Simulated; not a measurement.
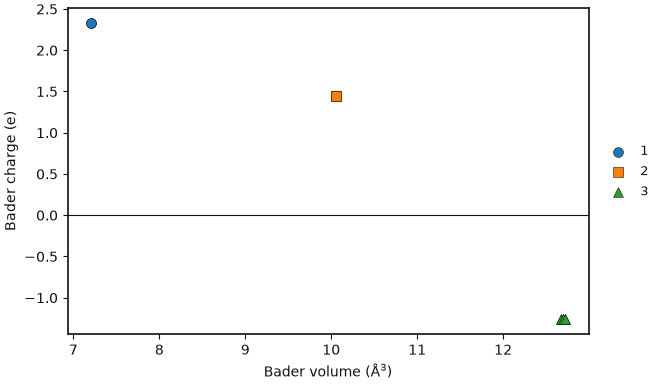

Bader charges of the atoms (positive: electrons lost), against the volumes of their basins.

The material is TiFeO₃, space group R-3 (No. 148), 10 atoms in the cell, a database entry, rescaled.

Computed with an electronic-structure code: DFT with PBE, PAW plane waves, U = 4.66 eV, J = 0.7 eV on Fe d; U = 4.69 eV, J = 0.72 eV on Ti d, spin-polarised, 4×4×4 k mesh, 420 eV cutoff.

Which number is which element?

Answer. 1 is Ti; 2 is Fe; 3 is O. The Bader charges are Ti +2.33 e, Fe +1.45 e and O −1.26 e.

The atoms aren't at rest in this cell (largest force 0.3 eV/Å), so the relaxed material can differ.

Time and hardware: the run behind this (10 atoms in its input) needed 2 min of wall time on 2 threads (processor not recorded). The program was a development build.
